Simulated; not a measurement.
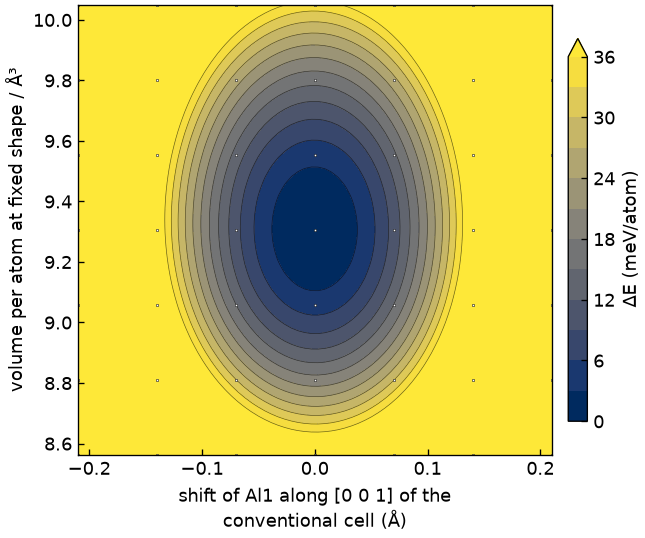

Al₂O₃ (R3m, No. 160; 5 atoms in the cell). The energy is mapped over a free internal coordinate and the cell. Coordinates scanned: (1) shift of Al1 along [0 0 1] of the conventional cell, Cartesian (0 0 −1), its symmetry partners moved as symmetry demands (measured in the relaxed cell); (2) volume per atom at fixed shape. Nothing is relaxed (all other coordinates fixed). The scan uses a 7 × 7 grid. Points are written as (first, second). All energies are given in meV/atom relative to the lowest grid point. The calculation used DFT PBE, scalar-relativistic, plane waves, PAW. Settings: cutoff 520 eV, k-mesh 9×9×9, gaussian smearing 0.05 eV, no spin polarisation.

In the figure: filled contours, dots at the grid points, one colour for all values above the top of the scale. Between grid points the surface is interpolated.

### Where is the minimum, and how stiff is the well along each coordinate?

The interpolated minimum is at the first coordinate ≈ 0.000 Å, volume per atom at fixed shape ≈ 9.306 Å³. The curvatures there are about 21 eV/Å² and 0.72 eV/(Å³)², with a cross term of about 0 eV/(Å·Å³) (per cell of 5 atoms). Round the minimum the two coordinates are nearly uncoupled.

PAW datasets: the set soft_1.

The run behind this (5 atoms in its input) took 8.1 min on one thread of Intel Xeon Platinum 8259CL (Skylake/Cascade Lake). Command: `dft run input.yaml --threads 1 --pin off --max-ram 2048MiB --backend cpu --events-out ev --progress --plain --runs-dir out`. The host was shared, so the time is rough. The program was a development build.
